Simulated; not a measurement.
# Calculations on P

### Relaxation

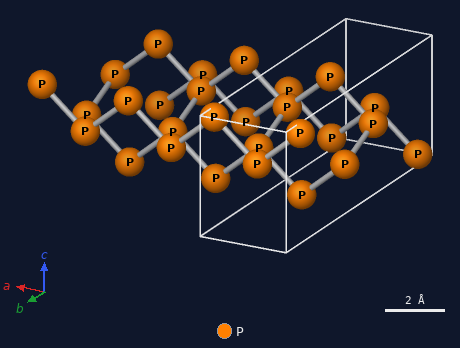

Starting structure of crystalline P (set up in Cmce) (coarse preliminary run). A ball-and-stick model of the conventional cell (2 times the calculation's cell), repeated 3 × 1 × 1 with one cell outlined, seen from a free direction. Lengths and directions refer to the drawn axes.

The calculation used an electronic-structure code, DFT PBE+D3(BJ), scalar-relativistic, plane waves, PAW.

Input file:
```yaml
crystal:
  lattice:
    - [1.655, -5.25, 0.0]
    - [1.655, 5.25, 0.0]
    - [0.0, 0.0, 4.38]
  atoms:
    - { symbol: P, position: [0.098, 0.902, 0.91] }
    - { symbol: P, position: [0.598, 0.402, 0.59] }
    - { symbol: P, position: [0.902, 0.098, 0.09] }
    - { symbol: P, position: [0.402, 0.598, 0.41] }
basis:
  ecutwfc: 420
kpoints:
  mp_grid: { grid: [6, 6, 4] }
hamiltonian:
  xc: pbe
  dispersion: d3bj
scf:
  occupations: { method: gaussian, width: 0.1 }
output:
  forces: true
  stress: true
  eigenvalues: true
relax:
  adjacent_minimum: "off"
  f_tol: 0.05
  max_steps: 80
  cell: { stress_tol: 0.5 }
```

Launched with:
```bash
dft run input.yaml --threads 1 --pin off --max-ram 2560MiB --backend cpu --events-out ev --progress --plain --runs-dir out
```

Question: Where does the relaxation end?

Answer: After 4 accepted moves (6 points after the start) the energy has fallen by 43.1 meV per atom. Largest force component: 0.85 eV/Å at the start, 0.021 eV/Å at the end. The pressure goes from 3.09 to −0.15 GPa. The line search rejected the trial step at point 4 of the run, counted from 0. At 1 point the geometry stayed and the basis and grid were re-selected for the new cell (energy shift of 0.1 meV per atom at most each time). The largest moves relative to the cell, 0.12 Å, are those of P1, P2, P3 and P4. P2 goes along [0 −1 −2]. The volume changes by −7.8 %, with a 3.310 → 3.341 Å (+0.9 %), b 10.500 → 10.146 Å (−3.4 %), c 4.380 → 4.141 Å (−5.4 %). Among the contacts that change: P1–P2 2.169 → 2.233 Å, P1–P3 2.204 → 2.248 Å. Among the angles between lasting bonds that change: P2–P1–P3 103.4° → 100.0°, P2–P1–P2 99.5° → 96.9°. The space group stays Cmce (No. 64).

Step by step:

| step | E − E(0), meV/atom | largest force component, eV/Å | pressure, GPa | volume, Å³/atom | note |
| --- | --- | --- | --- | --- | --- |
| 0 | 0.00 | 0.8491 | 3.09 | 19.028 |  |
| 1 | -28.12 | 0.2073 | 3.16 | 17.445 |  |
| 2 | -39.26 | 0.0711 | -0.26 | 17.837 |  |
| 3 | -41.82 | 0.0412 | -0.50 | 17.822 |  |
| 4 | -40.98 | 0.2318 | 0.47 | 17.473 | rejected |
| 5 | -43.16 | 0.0211 | -0.13 | 17.545 |  |
| 6 | -43.06 | 0.0212 | -0.15 | 17.545 | same geometry, new basis |

After the run, drawn alike:

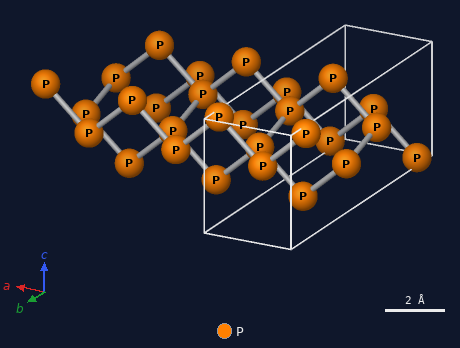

### Relaxation

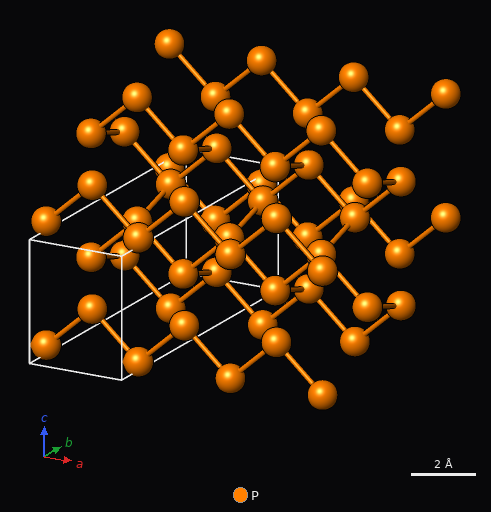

Starting structure of solid P (set up in Cmce). Style: ball-and-stick. Shown: the conventional cell (2 times the calculation's cell), repeated 3 × 1 × 2 with one cell outlined, from a free direction. Lengths and directions refer to the drawn axes.

Level of theory: DFT PBE+D3(BJ), scalar-relativistic, plane waves, PAW.

Input
```yaml
crystal:
  lattice:
    - [1.6702700824, -5.0727828566, 0.0]
    - [1.6702700824, 5.0727828566, 0.0]
    - [0.0, 0.0, 4.1414665271]
  atoms:
    - { symbol: P, position: [0.1069029454, 0.8930970546, 0.9288511671] }
    - { symbol: P, position: [0.6069029454, 0.3930970546, 0.5711488329] }
    - { symbol: P, position: [0.8930970546, 0.1069029454, 0.0711488329] }
    - { symbol: P, position: [0.3930970546, 0.6069029454, 0.4288511671] }
basis:
  ecutwfc: 420
kpoints:
  mp_grid: { grid: [14, 14, 10] }
hamiltonian:
  xc: pbe
  dispersion: d3bj
scf:
  occupations: { method: gaussian, width: 0.1 }
output:
  forces: true
  stress: true
  eigenvalues: true
  write_density: true
  write_potential: true
  elf: true
  volumetric_format: npy
relax:
  adjacent_minimum: "off"
  f_tol: 0.005
  max_steps: 80
  cell: { stress_tol: 0.05 }
```

Launched with:
```bash
dft run input.yaml --threads 1 --pin off --max-ram 2560MiB --backend cpu --events-out ev --progress --plain --runs-dir out
```

### Predict the outcome.

The largest moves relative to the cell, 0.006 Å, are those of P1, P2, P3 and P4. P4 goes along [0 −2 −3]. Cell: a 3.341 → 3.323 Å (−0.5 %), b 10.146 → 10.192 Å (+0.5 %), c 4.141 → 4.167 Å (+0.6 %). Volume +0.5 %. Among the contacts that change: P1–P2 2.233 → 2.228 Å. The space group stays Cmce (No. 64). After 5 accepted moves (6 points after the start) the energy has fallen by 0.3 meV per atom. Largest force component: 0.008 eV/Å at the start, 0.0045 eV/Å at the end. The pressure goes from −0.16 to −0.01 GPa. At 1 point the geometry stayed and the basis and grid were re-selected for the new cell (energy shift of less than 0.05 meV per atom at most each time).

### Scan

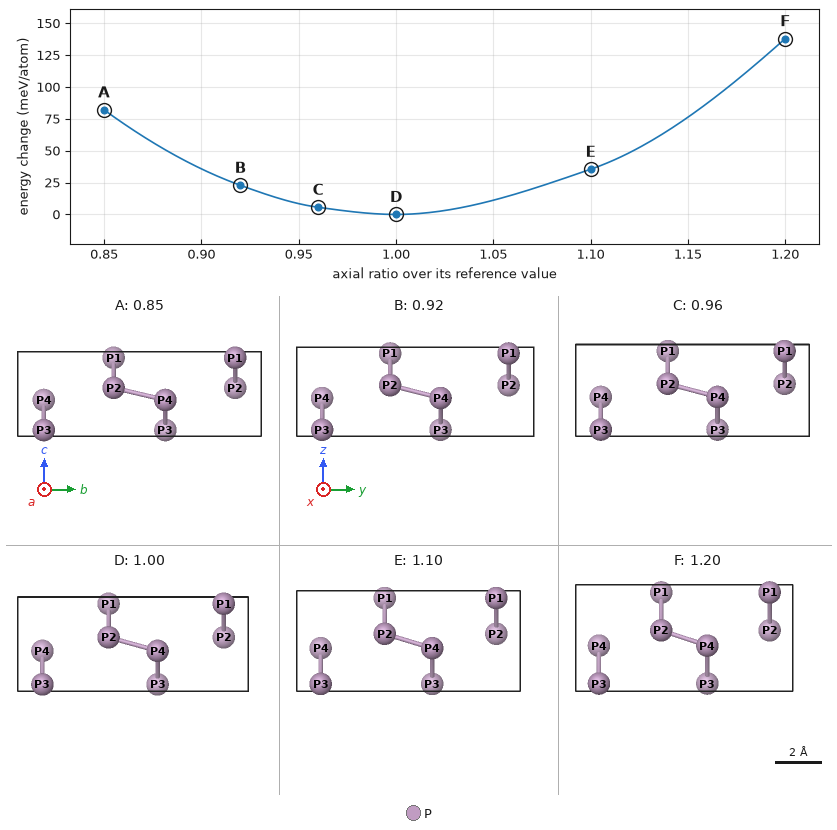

Energy scan for a crystal of P (Cmce), in which the ratio of the cell's length along z to its lengths across, counted as 1 for the reference, is changed at fixed volume (a c/a path), with the atoms kept at their fractional coordinates. x, y and z are the Cartesian axes of the input. The lettered frames are marked on the plot. A ball-and-stick model of the conventional cell (2 times the calculation's cell), repeated 1 × 1 × 1 with one cell outlined, seen along the a axis. Lengths and directions refer to the drawn axes.

The calculation used DFT PBE+D3(BJ), scalar-relativistic, plane waves, PAW. Set-up: plane-wave cutoff 420 eV; k-point mesh 16 × 16 × 12; occupations gaussian; smearing width 0.15 eV; no spin polarisation. Energies (free energies at the smearing named) are counted from the relaxed crystal.

> Describe the profile.

Of the computed points the lowest is at the relative ratio 1.00, 0.0 meV/atom. At the ends of the scan the energy is 82.1 meV/atom (0.85) and 137.9 meV/atom (1.20). The distortion keeps the space group Cmce. At the relative ratio 1.20 the cell of the drawing goes a 3.323 → 3.127 Å, b 10.192 → 9.591 Å, c 4.167 → 4.705 Å.

Wall time of the runs with 4 atoms in the input, where recorded: PBE+D3(BJ) single point (6 runs), 13 to 19 s each on one thread of Intel Xeon 6975P-C (Granite Rapids); PBE+D3(BJ) cell relaxation (2 runs), 14 s to 1.7 min each on one thread of Intel Xeon Platinum 8488C (Sapphire Rapids). This isn't a like-for-like benchmark. The hosts were shared, so the times are rough. The program was a development build.
